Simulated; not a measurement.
```
CELL_PARAMETERS angstrom
4.10300 0.00000 0.00000
0.00000 4.10300 0.00000
0.00000 0.00000 10.20700
ATOMIC_POSITIONS crystal
Y 0.00000 0.00000 0.00000
Y 0.50000 0.50000 0.50000
Ge 0.00000 0.00000 0.37800
Ge 0.50000 0.50000 0.87800
Ge 0.50000 0.50000 0.12200
Ge 0.00000 0.00000 0.62200
Rh 0.00000 0.50000 0.25000
Rh 0.50000 0.00000 0.75000
Rh 0.50000 0.00000 0.25000
Rh 0.00000 0.50000 0.75000
```

Space group I4/mmm; the calculation finds a residual pressure of about 5 GPa at this fixed cell.

Method: DFT PBE, scalar-relativistic, plane waves, PAW.

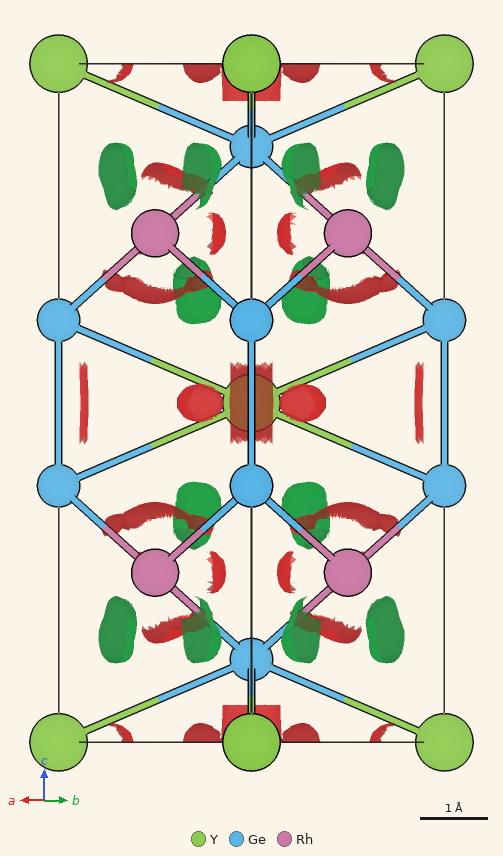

YGe₂Rh₂. Density of the crystal less the densities of its Y sublattice and of the rest (Ge and Rh), each computed alone with the atoms in place (the rest with spin, the Y sublattice without): green surfaces at +0.03 and red ones at −0.03 e/Å³, in the conventional cell seen along [110] (the regions close to the nuclei are left out). Cores are masked to 1.0 Å (Y), 0.8 Å (Ge) and 0.9 Å (Rh).

In a PAW calculation such maps are meaningful between the atoms, not at the nuclei.

How does charge move when the Y sublattice is put in?

Answer. Over the whole cell, outside the masked cores, the largest gain, 0.05 e/Å³, lies 1.0 Å from a rhodium nucleus, and the largest loss, 0.06 e/Å³, lies 1.2 Å from a germanium nucleus.
- About 0.7 e is rearranged for each Y atom.
- By Bader's partition Y carries +1.67 e, so it gives electrons to the rest. Among metals such charges hang on how the charge between the atoms is shared out.

How much energy binds the Y sublattice to the rest, with both frozen?

Answer. E(crystal) − E(Y sublattice) − E(rest) is −5.7 eV for each Y atom (negative: bound). The references are the frozen sublattices, not the elements, so this isn't a formation energy. A moment in a sublattice run without spin would make it less negative.

Run times: 3 timed runs behind this needed 6.7 to 94 s of wall time each, on 2 threads of Arm Neoverse N1. Launch command: `dft run input.yaml --threads 2 --pin off --max-ram 4096MiB --backend cpu --events-out ev --progress --plain --runs-dir out`. The hosts were shared, and the program was a development build.
